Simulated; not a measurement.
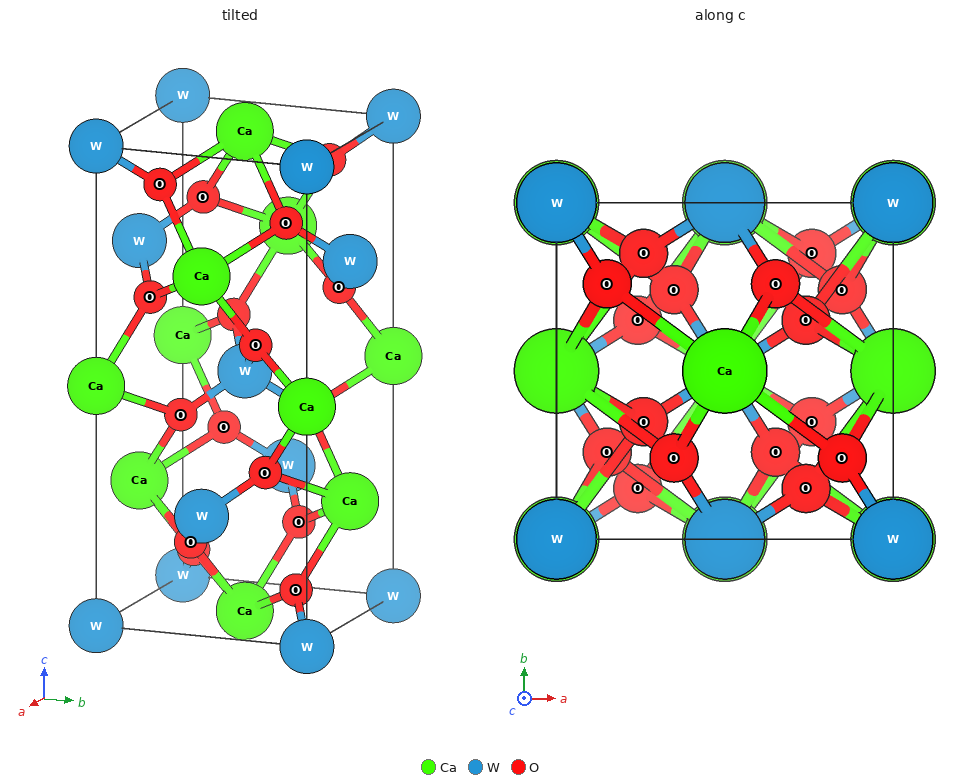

Figure: ball-and-stick view slightly off an axis and along the c axis. The parallelepiped is the conventional unit cell. Cell: a = 5.32 Å, b = 5.32 Å, c = 11.53 Å, α = 90.00°, β = 90.00°, γ = 90.00°.

The model is a structure as deposited in the Crystallography Open Database, scaled to 104.3 % of the listed volume; its atoms and cell weren't optimised. A calculation with the program used it as input.

### Give a description of the structure.

The structure is one of CaWO4. Symmetry: I4_1/a (No. 88), body-centred tetragonal lattice. Content of the cell: 4 Ca, 4 W, 16 O (Z = 4). The neighbours of Ca are eight O at about 2.5 Å. The neighbours of W are four O in a tetrahedral arrangement at about 1.8 Å. O bonds to two Ca and one W (about 2.5 Å to Ca, 1.8 Å to W). With all bonds counted the structure is a three-dimensional framework. Leaving out the bonds to Ca, what remains is separate WO4 groups.

All computed values are from DFT, PAW plane waves, r2SCAN. Settings: E_cut = 500 eV, k-points about 0.28 Å⁻¹ apart, Fermi-Dirac smearing of 0.1 eV, no spin polarisation.

### Does it come out as a metal, or with a gap?

An insulator at this level, with a gap of 4.47 eV on the k-mesh.

### What charge does Bader's analysis assign to each element?

Ca +1.68 e; W +2.98 e; O -1.17 e.

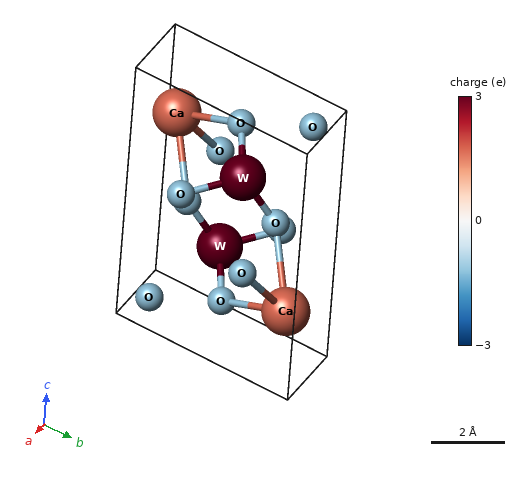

The atoms coloured by those charges. The run's cell of 12 atoms is drawn in a reduced setting, so axes and origin can differ from the first picture.

### Is this an equilibrium geometry for the method given?

No. The largest force is 0.69 eV/Å, on O. The pressure is -6.3 GPa, so the cell would contract.

Timing: the run behind this (12 atoms in its input) took 2.9 min on one thread (processor not recorded). The program was a development build.
